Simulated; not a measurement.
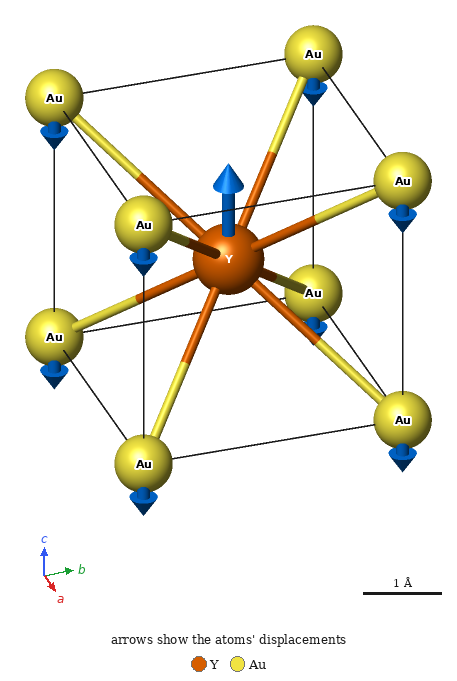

The lowest optical mode of crystalline YAu, space group Pm-3m (No. 221), at the zone centre. The blue arrows give the relative displacements of the atoms. A ball-and-stick model of the cell of the calculation, seen from a free direction.

Method: DFT PBEsol, scalar-relativistic, plane waves, PAW.

Input
```yaml
crystal:
  lattice:
    - [3.5503759028, 0.0, 0.0]
    - [0.0, 3.5503759028, 0.0]
    - [0.0, 0.0, 3.5503759028]
  atoms:
    - { symbol: "Y", position: [0.5, 0.5, 0.5] }
    - { symbol: Au, position: [0.0, 0.0, 0.0] }
basis:
  ecutwfc: 420
kpoints:
  mp_grid: { grid: [12, 12, 12] }
hamiltonian:
  xc: pbesol
scf:
  occupations: { method: fermi_dirac, width: 0.15 }
output:
  eigenvalues: true
phonons:
  method: dfpt
  eigenvectors: true
```

Run as
```bash
dft run input.yaml --threads 1 --pin off --max-ram 3072MiB --backend cpu --events-out ev --progress --plain --runs-dir out
```

The frequencies depend somewhat on the k-mesh and the smearing.

> Is this crystal at a minimum with respect to the drawn distortion?

Yes: this softest mode has a real frequency, and so have all others here. That speaks for this wave vector alone: the rest of the zone isn't judged here. This is the T₁u mode (triply degenerate; one member of the set is drawn) at 13.1 meV, the only optical level, infrared-active by symmetry. The Y sublattice moves against the Au sublattice, along c; the kinetic energy is shared as Y 69 %, Au 31 %. In this calculation the crystal has no gap, so free carriers would screen its infrared response.

Run time: a run of the PBEsol phonon calculation behind this took 34 s of wall time on one thread of Arm Neoverse V2, with a peak memory of 0.75 GiB. The host was shared, and the program was a development build.
